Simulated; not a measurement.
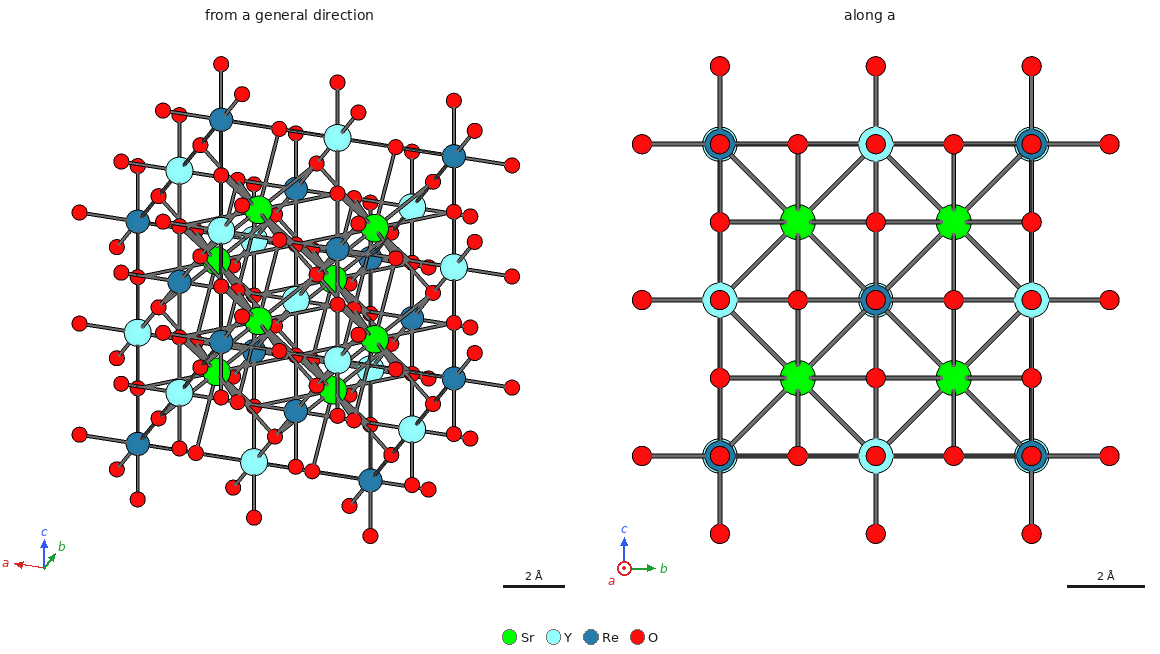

Structure drawing (ball-and-stick), viewed from a general direction and along the a axis. The outline marks the conventional unit cell. Some atoms of the next cells are drawn as well.

The composition is Sr$_{2}$YReO$_{6}$.

Q: To which structure type does it belong?

A: Double perovskite (elpasolite, K₂NaAlF₆ type).

Q: Describe the coordination of Sr.

A: Each Sr has twelve O in a cuboctahedral arrangement at about 2.9 Å.

Q: To which atoms is each Re bonded?

A: Six O in an octahedral arrangement at about 2.0 Å.

It goes back to a structure as deposited in the Crystallography Open Database. Earlier steps of the study, as a rule a relaxation of our own, may have changed the cell and positions, so they can lie some per cent off the listed ones. It went into a calculation with the program.

At this level of theory the run's own cell isn't at rest (compressed, at 6 GPa and force components up to 4.6 eV/Å), so its distances can differ from those at equilibrium, the more so the softer the solid.

Timing: the PBE single point behind this (10 atoms in its input) took 9.7 s on one thread of Arm Neoverse V2, with a peak memory of 0.46 GiB. Command: `dft run input.yaml --threads 1 --pin off --max-ram 2560MiB --backend cpu --events-out ev --progress --plain --runs-dir out`. The host was shared, so the time is rough. The program was a development build.
